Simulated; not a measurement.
```yaml
crystal:
  lattice:
    - [3.27987, 0.00000, 0.00000]
    - [-1.63994, 2.84045, 0.00000]
    - [0.00000, 0.00000, 45.42856]
  atoms:
    - { symbol: Se, position: [0.33333, 0.66667, 0.39298] }
    - { symbol: Mo, position: [0.66667, 0.33333, 0.42985] }
    - { symbol: Se, position: [0.33333, 0.66667, 0.46671] }
    - { symbol: Se, position: [0.66667, 0.33333, 0.53329] }
    - { symbol: Mo, position: [0.33333, 0.66667, 0.57015] }
    - { symbol: Se, position: [0.66667, 0.33333, 0.60702] }
```

Computed without spin polarisation.

Level of theory: DFT HSE06, scalar-relativistic, plane waves, PAW.

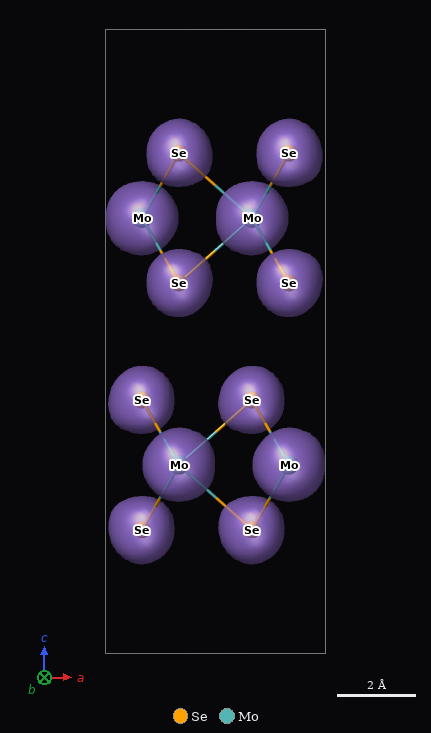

MoSe2 (slab). Isosurface of the valence pseudo-density at 0.8 e/Å³ (purple), seen along the b axis. Sticks mark near contacts.

What does this surface tell about the bonding?

Answer. At this value the density breaks into separate islands; it holds about 70 % of the electrons treated as valence (semicore included). It bridges none of the near contacts. It is pinched off along the shortest Mo–Se (2.53 Å) contacts. On the grid the lowest density along these lines, outside the cores, is 0.54 e/Å³ (Mo–Se, 2.53 Å).

Run time: the run behind this (6 atoms in its input) took 5.5 min of wall time on 4 threads of Intel Xeon Platinum 8488C (Sapphire Rapids). Command: `dft run input.yaml --threads 4 --pin off --max-ram 10240MiB --backend cpu --events-out ev --progress --plain --runs-dir out`. The host was shared, and the program was a development build.
